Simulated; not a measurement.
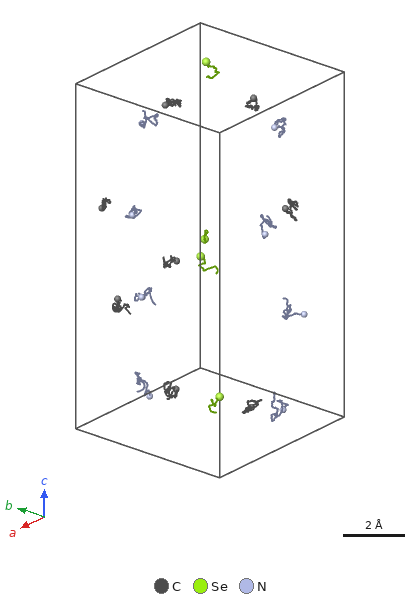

Molecular dynamics of a 20-atom cell of C2SeN2, 600 fs long. It starts from the last geometry of an earlier run, with fresh velocities. Lines trace each atom's path, in the colour of its element; spheres stand at the starting positions. Seen from a free direction in the simulation cell.

Level of theory: DFT PBE+D3(BJ), scalar-relativistic, plane waves, PAW. Settings: plane-wave cutoff 420 eV; k-point mesh 2 × 2 × 1; Fermi-Dirac smearing 0.0259 eV; volume 1.03 times that of the reference cell; Langevin thermostat (NVT); set temperature 300 K; time step 2 fs; friction 0.02 per fs.

### How do the atoms move?

Root-mean-square distances from the starting positions over the second half, with the common drift of all atoms taken out: Se 0.57 Å, N 0.55 Å, C 0.37 Å. The heavy atoms stay within a fraction of a molecule's size of their starting places; so short a run doesn't tell a liquid from a solid. The mean temperature in the second half is 290 K (standard deviation 60 K). The potential energy still changes at the end, so equilibrium isn't shown. The potential energy in the second half lies on average 116 meV per atom below the first frame. The first frame is far from relaxed (forces up to 10.2 eV/Å), so much of the motion is the structure settling. The mean pressure there is 0.1 GPa.

The run took 13 min on 4 threads of Arm Neoverse V1, on a shared host, peak memory 0.75 GiB.
